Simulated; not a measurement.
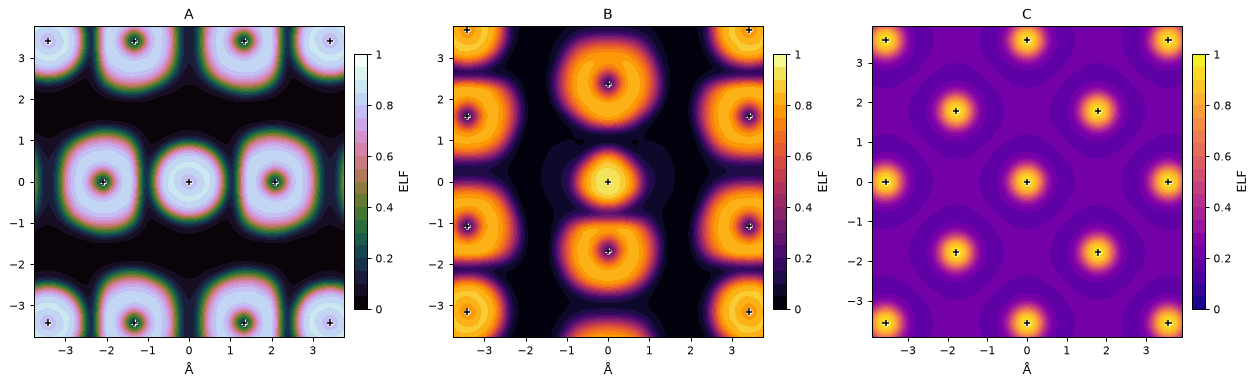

The ELF of 3 systems, each on a plane through atoms (crosses mark nuclei in the plane).

Theory: DFT PBEsol, scalar-relativistic, plane waves, PAW.

System 1: Hf7CrO16 (cell charge +1, with a compensating background) (cell with a defect), the (001) plane of the calculation cell. Spin-polarised.

```yaml
crystal:
  lattice:
    - [-4.83012, 4.83012, 0.00000]
    - [-4.83012, -4.83012, 0.00000]
    - [4.83012, 0.00000, 6.41943]
  atoms:
    - { symbol: Cr, position: [0.00107, 0.96641, 0.00063] }
    - { symbol: Hf, position: [0.24861, 0.24153, 0.49446] }
    - { symbol: Hf, position: [0.50173, 0.50548, 0.00066] }
    - { symbol: Hf, position: [0.75504, 0.74769, 0.50686] }
    - { symbol: Hf, position: [0.62226, 0.12715, 0.24325] }
    - { symbol: Hf, position: [0.87315, 0.35162, 0.74345] }
    - { symbol: Hf, position: [0.13043, 0.60884, 0.25783] }
    - { symbol: Hf, position: [0.37984, 0.88461, 0.75803] }
    - { symbol: O, position: [0.92731, 0.11246, 0.22077] }
    - { symbol: O, position: [0.17917, 0.37671, 0.74505] }
    - { symbol: O, position: [0.43483, 0.63226, 0.25625] }
    - { symbol: O, position: [0.70727, 0.89242, 0.78051] }
    - { symbol: O, position: [0.50171, 0.20050, 0.00068] }
    - { symbol: O, position: [0.75088, 0.44339, 0.49924] }
    - { symbol: O, position: [0.00176, 0.72059, 0.00061] }
    - { symbol: O, position: [0.25243, 0.94482, 0.50204] }
    - { symbol: O, position: [0.50151, 0.80806, 0.00062] }
    - { symbol: O, position: [0.74854, 0.05136, 0.49436] }
    - { symbol: O, position: [0.00171, 0.31418, 0.00065] }
    - { symbol: O, position: [0.25475, 0.55768, 0.50694] }
    - { symbol: O, position: [0.29628, 0.11289, 0.22126] }
    - { symbol: O, position: [0.56860, 0.37664, 0.74499] }
    - { symbol: O, position: [0.82428, 0.63233, 0.25625] }
    - { symbol: O, position: [0.07576, 0.89222, 0.77998] }
```

System 2: Cu, the (100) plane of the conventional cell. Space group Fm-3m; computed without spin polarisation.

System 3: HfO2, the (001) plane of the calculation cell. Space group P4₂/mnm; a cell that goes back to a database of computed crystals (as listed there, or changed since), not necessarily the ambient phase.

Match each panel to its system.

Panel A is system 3, HfO2: the plane holds Hf and O. Hf–O (2.08 Å): the ELF peaks at about 0.85 in the valence shell of O, 0.6 Å from its nucleus, and drops to about 0.15 between the two atoms; no shared electron pair shows on this line. Panel B is system 1, Hf7CrO16: the plane holds Cr, Hf and O. Cr–O (1.68 Å): the ELF peaks at about 0.80 in the valence shell of O, 0.5 Å from its nucleus, and is about 0.30 at the midpoint. Panel C is system 2, Cu: the plane holds Cu. Cu–Cu (2.52 Å): the ELF is about 0.20 at the midpoint: no shared electron pair shows on this line.

Wall times: PBEsol cell relaxation, 2.3 s on 4 threads of Intel Xeon 6975P-C (Granite Rapids); PBEsol single point (24 atoms), 3.3 s on 4 threads of AMD EPYC 9R45 (Zen 5); PBEsol relaxation (24 atoms), 83 s on 4 threads of AMD EPYC 9R45 (Zen 5). Launch command: `dft run input.yaml --threads 4 --pin off --max-ram 10240MiB --backend cpu --events-out ev --progress --plain --runs-dir out`. This isn't a like-for-like benchmark. The hosts were shared, so the times are rough. The program was a development build.
